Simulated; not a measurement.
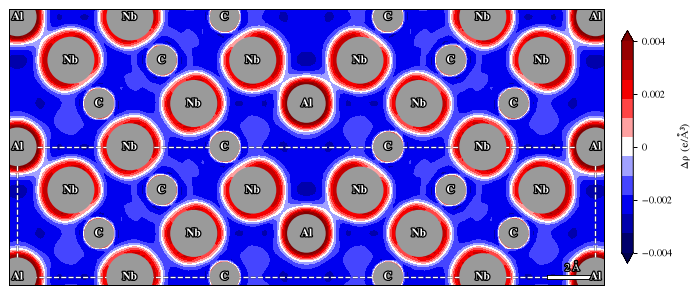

Nb4AlC3: difference of two self-consistent densities at the same geometry, ρ(LDA) − ρ(PBEsol), on the (110) plane of the conventional cell. Grey discs cover the cores, where the PAW densities can't be compared. Cores are masked to 0.8 Å (Al), 1.0 Å (Nb) and 0.6 Å (C).

Space group P6_3/mmc; not relaxed (largest force 0.5 eV/Å). The cell comes from a database of computed structures, not from a measurement.

Both runs: unnamed code, scalar-relativistic, plane waves and PAW, same cutoff, k-points and PAW files (made with PBE).

```cif
data_structure
_symmetry_space_group_name_H-M 'P 1'
_symmetry_Int_Tables_number 1
_cell_length_a 3.1604
_cell_length_b 3.1604
_cell_length_c 24.3654
_cell_angle_alpha 90.000
_cell_angle_beta 90.000
_cell_angle_gamma 120.000
_cell_volume 210.76
loop_
_atom_site_label
_atom_site_type_symbol
_atom_site_fract_x
_atom_site_fract_y
_atom_site_fract_z
_atom_site_occupancy
Al1 Al 0.33333 0.66667 0.25000 1
Al2 Al 0.66667 0.33333 0.75000 1
Nb1 Nb 0.00000 0.00000 0.84277 1
Nb2 Nb 0.00000 0.00000 0.34277 1
Nb3 Nb 0.00000 0.00000 0.15723 1
Nb4 Nb 0.00000 0.00000 0.65723 1
Nb5 Nb 0.66667 0.33333 0.94482 1
Nb6 Nb 0.33333 0.66667 0.44482 1
Nb7 Nb 0.33333 0.66667 0.05518 1
Nb8 Nb 0.66667 0.33333 0.55518 1
C1 C 0.33333 0.66667 0.89130 1
C2 C 0.66667 0.33333 0.39130 1
C3 C 0.66667 0.33333 0.10870 1
C4 C 0.00000 0.00000 0.50000 1
C5 C 0.33333 0.66667 0.60870 1
C6 C 0.00000 0.00000 0.00000 1
```

> What differs between the two levels of theory?

Against PBEsol, and outside the masked cores, the largest gain lies at the edge of the masked core of Al, and the largest loss, 0.003 e/Å³, lies 1.8 Å from an aluminium nucleus and 2.2 Å from a niobium one. Bader charges are Al −0.16, Nb +0.96 to +1.69 and C −1.71 e with PBEsol and Al −0.15, Nb +0.93 to +1.66 and C −1.68 e with LDA. At this volume the pressure is −9 GPa with PBEsol and −13 GPa with LDA.

Run times: 53 s (LDA) and 60 s (base cell), on 4 threads of Arm Neoverse N1, with other jobs on the host.
